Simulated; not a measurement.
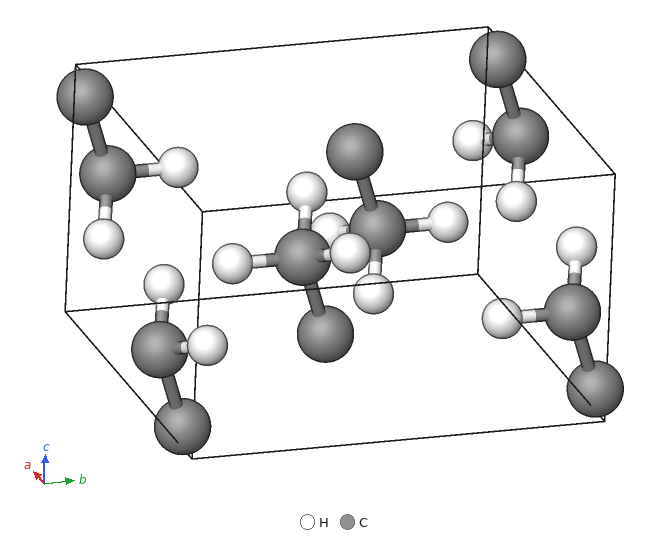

The figure gives a ball-and-stick picture of the atoms, viewed from a general direction. The outline marks the conventional unit cell.

Counted as bonded: C–C up to 1.76 Å, C–H up to 1.37 Å (cut-off distances).

The composition is H₃C₂.

### What are the neighbours of H?

One C.

### What kind of network do the bonds form?

The bonds build separate H6C4 groups.

It derives from a structure based on an entry of the Crystallography Open Database. It was relaxed at fixed volume with the program, DFT PBE+D3(BJ), scalar-relativistic, plane waves, PAW.

Time and hardware: the PBE+D3(BJ) fixed-volume relaxation behind this took 17 s of wall time on 2 threads of Intel Xeon Platinum 8488C (Sapphire Rapids). Shared host; development build.
